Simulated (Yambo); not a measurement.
System: PbS, space group Cmcm, 4 atoms in the primitive cell; a = 6.34 Å, b = 6.34 Å, c = 4.28 Å, α = 90.00°, β = 90.00°, γ = 141.71°. Starting point: PBEsol, PseudoDojo 0.4.1 SR PBEsol standard, no spin polarisation, no spin-orbit coupling, 4×4×4 k mesh, 762 eV cutoff, fixed occupations (Yambo 5.3.0). Many-body step: HF with cutoff of exchange and Vxc 56 Ry.

In PBEsol the smallest gap over these k points is 1.20 eV, with direct gaps of 1.54 eV at Y, 1.86 eV at Z and 5.07 eV at Γ.

**What does HF give?**

Over the k points that were corrected, the smallest gap goes from 1.20 eV in PBEsol (Z to Y) to 5.46 eV in HF (Z to Y), a change of +4.26 eV (+356 %). Counted from the valence top, the lowest empty level moves by +4.26 eV at Y, +4.52 eV at Z and +5.84 eV at Γ: a spread of 1.58 eV on a mean of 4.87 eV, so one scissor shift doesn't describe this level. Only two empty levels a point were corrected, so a higher one could drop under them. The top filled level also moves against the valence top, by −0.85 eV at Γ.

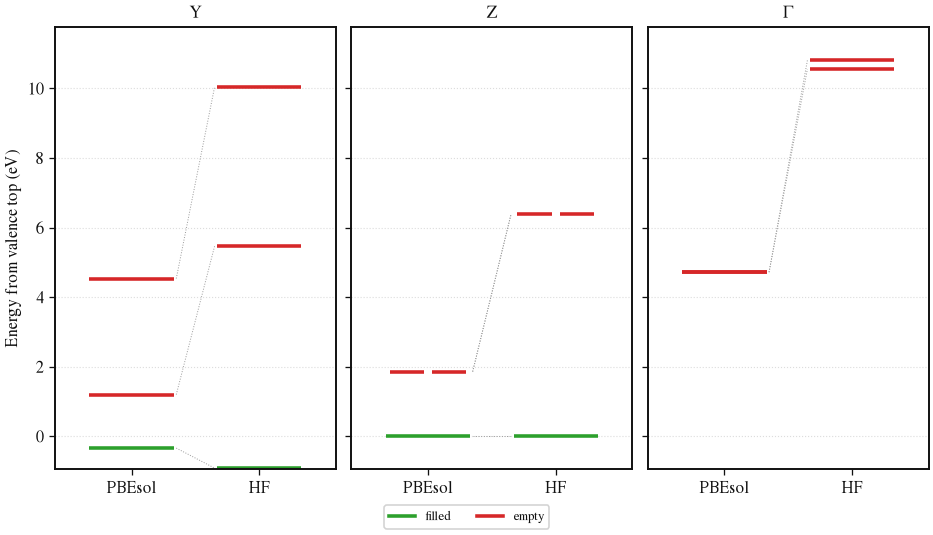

Levels at Y, Z and Γ in PBEsol and in HF, each set counted from its own valence top. Only the states that were corrected are drawn, so degenerate partners can be missing. In reduced coordinates of the cell that was run, Y is (−0.5, 0.5, 0) and Z is (0, 0, 0.5).

```csv
k point,PBEsol direct gap (eV),HF direct gap (eV)
Y,1.54,6.38
Z,1.86,6.38
Γ,5.07,11.76
```

Hartree-Fock has no screening and overstates gaps by far. The potentials hold a filled d shell without the s and p states of that shell, which can shift GW gaps by tenths of an eV, either way. Spin-orbit coupling is left out, which matters for Pb. The k mesh is thin for exact exchange. The usual form of PbS is rocksalt.

The Yambo run behind this (4 atoms in its input) took 3.9 s on one thread of AMD EPYC 9R45 (Zen 5). The host was shared with other jobs, which can slow a run. The ground-state run before it isn't counted.
